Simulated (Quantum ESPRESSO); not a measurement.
# A series of single points on TaN

System: TaN (P6/mmm, 6 atoms in the cell).
Method: Kohn-Sham DFT of a periodic cell, PBE, SSSP 1.3 efficiency PBE, no spin polarisation (Quantum ESPRESSO 7.5).

The 7 runs differ only in the geometry, by an even scaling of the cell at fixed fractional positions. The structure derives from an entry of the Crystallography Open Database.

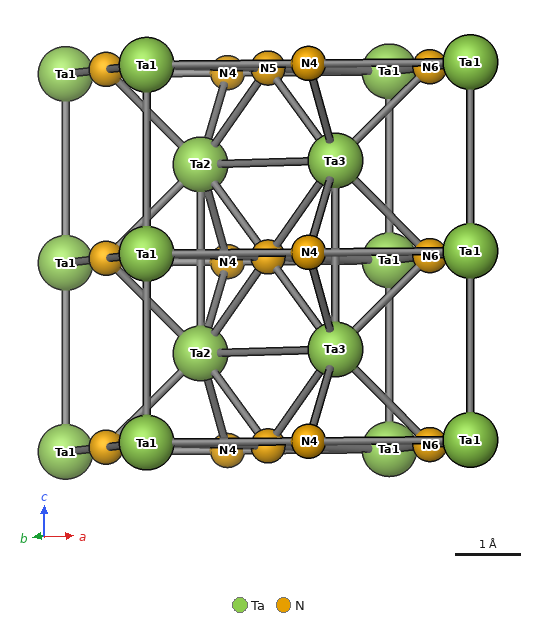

Figure 1. The structure of run 4 (ball-and-stick view of the cell of the calculation, repeated 1 × 1 × 2, seen at an oblique angle; atoms are numbered from 1 in the order of the input).

### Input of run 4
```
&CONTROL
  calculation = 'scf'
  prefix = 'pwscf'
  outdir = './tmp'
  pseudo_dir = './pseudo'
  tprnfor = .true.
  tstress = .true.
  disk_io = 'nowf'
/
&SYSTEM
  ibrav = 0
  nat = 6
  ntyp = 2
  ecutwfc = 60
  ecutrho = 480
  nbnd = 37
  occupations = 'smearing'
  smearing = 'fd'
  degauss = 0.00367493
/
&ELECTRONS
  conv_thr = 1.2d-09
  electron_maxstep = 120
  mixing_beta = 0.5
/
ATOMIC_SPECIES
Ta   180.9479 Ta_pbe_v1.uspp.F.UPF
N     14.0070 N.pbe-n-radius_5.UPF
CELL_PARAMETERS angstrom
   5.1850002000    0.0000000000    0.0000000000
  -2.5925001000    4.4903418900    0.0000000000
   0.0000000000    0.0000000000    2.9080005300
ATOMIC_POSITIONS crystal
Ta     0.0000000000    0.0000000000    0.0000000000
Ta     0.3333333333    0.6666666667    0.5000000000
Ta     0.6666666667    0.3333333333    0.5000000000
N      0.5000000000    0.0000000000    0.0000000000
N      0.5000000000    0.5000000000    0.0000000000
N      0.0000000000    0.5000000000    0.0000000000
K_POINTS automatic
6 6 9 0 0 0
```

Command:
```bash
OMP_NUM_THREADS=1 mpirun -n 2 pw.x -nk 2 -in pw.in > pw.out
```

Run 6 differs from it as follows:
```diff
-   5.1850002000    0.0000000000    0.0000000000
-  -2.5925001000    4.4903418900    0.0000000000
-   0.0000000000    0.0000000000    2.9080005300
+   5.2532317114    0.0000000000    0.0000000000
+  -2.6266158557    4.5494321122    0.0000000000
+   0.0000000000    0.0000000000    2.9462680833
```

### Results, with one run withheld

| run | volume per atom (Å³) | free energy per atom, from the lowest run given (meV) | pressure (GPa) |
| --- | --- | --- | --- |
| 1 | 10.607 | 101.96 | 34.34 |
| 2 | 10.833 | 59.66 | 25.40 |
| 3 | 11.059 | 29.33 | 17.34 |
| 4 | 11.284 | 9.80 | 10.07 |
| 5 | 11.510 | 0.00 | 3.52 |
| 6 | 11.736 | ? | ? |
| 7 | 11.961 | 5.86 | −7.72 |

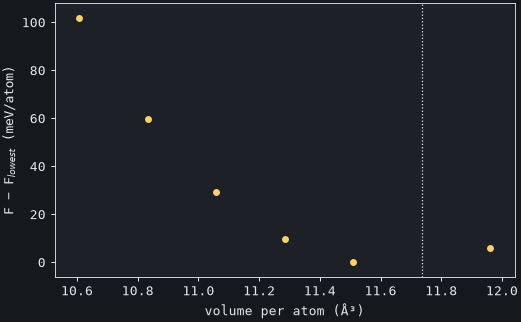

Figure 2. Free energy per atom of the runs given; the dotted line marks run 6.

Estimate the energy of run 6 from the others.

A cubic polynomial in V^(−2/3) (the Birch–Murnaghan form), fitted to the 6 runs given, misses them by at most 0.03 meV per atom. With x = V^(−2/3) − 0.19983 Å⁻², it reads F = 16.357 + 6874.5 x + 6.5826e+05 x² + 2.988e+05 x³ (meV per atom). At run 6 it gives −1.04 meV per atom, and the run itself gives −1.02. The slope of the fit gives a pressure −dF/dV of −2.19 GPa there, and the run prints −2.39 GPa. The two needn't agree exactly: the fit is approximate, and the printed stress carries an error of its own. The fit has its minimum at 11.650 Å³ per atom, where V d²F/dV² gives 303 GPa. Cell shape and fractional positions are held, so this is the stiffness under even scaling; the relaxed bulk modulus wasn't computed.

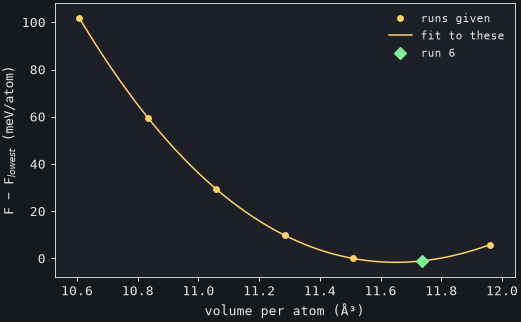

Figure 3. The fit and the withheld run.

### Some lines of the output (run 6)
```
[...]
     total energy              =    -486.04696138 Ry
     total energy              =    -486.47427402 Ry
     total energy              =    -486.53735407 Ry
     total energy              =    -486.54357328 Ry
     total energy              =    -486.54383306 Ry
     total energy              =    -486.54393642 Ry
     total energy              =    -486.54394324 Ry
     total energy              =    -486.54394371 Ry
     total energy              =    -486.54394377 Ry
     the Fermi energy is    18.6732 ev
!    total energy              =    -486.54394377 Ry
     The total energy is F=E-TS. E is the sum of the following terms:
     Computing stress (Cartesian axis) and pressure
          total   stress  (Ry/bohr**3)                   (kbar)     P=      -23.94
```

Notes on the run: negative rho. Spin–orbit coupling is left out, which matters for Ta.

Run times: 7 timed runs behind this (PBE single point; inputs of 6 atoms) took 47 to 60 s of wall time each (median 53 s), on 2 MPI ranks of Arm Neoverse V2. The hosts were shared with other jobs.
